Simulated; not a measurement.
System: Bi₂Te₂Se (space group R-3m).

Calculation: all-electron LAPW DFT, no spin polarisation; energies at scaled volumes of the given cell, shape and fractions fixed, counted from the fit's minimum, third-order Birch-Murnaghan fit. All runs: no spin polarisation.

```csv
setting,value
k mesh,7×7×7
occupations,Fermi–Dirac
smearing width,0.05 eV
potentials,"all electron LAPW, scalar relativistic"
```

Describe the result: the pressure against volume, with one curve for each functional. The cases: PBEsol; LDA.

The fitted equilibrium volumes, smallest first, are LDA 32.489, PBEsol 33.258 Å³/atom. The fitted bulk moduli, smallest first, are PBEsol 52.7, LDA 56.2 GPa. For PBEsol, the pressure falls from 1.85 GPa at volume 32.19 Å³/atom to −3.79 GPa at 36.30 Å³/atom, and changes sign near 33.27 Å³/atom. For LDA, the pressure falls from 0.53 GPa at volume 32.19 Å³/atom to −4.86 GPa at 36.30 Å³/atom, and changes sign near 32.50 Å³/atom.

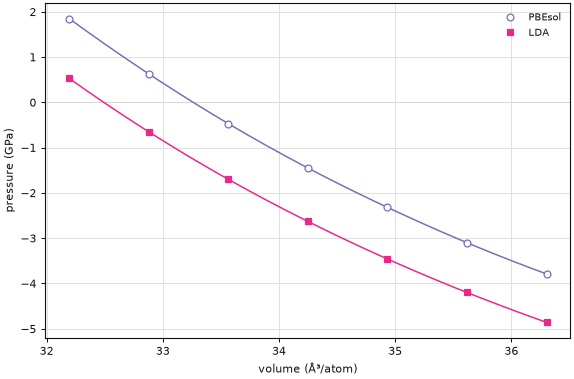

Caveats: spin-orbit coupling left out, heavy elements; the atomic fractions, and in a volume scan the shape, are frozen while scaling, which makes layered, chain and framework solids too stiff.

Wall time of the runs with 5 atoms in the input: PBEsol equation of state, 3 min; LDA equation of state, 3.1 min. They ran on 4 threads of AMD EPYC 7R43 (Zen 3). Each time covers all that its run computed. The hosts were shared, and the program was a development build.
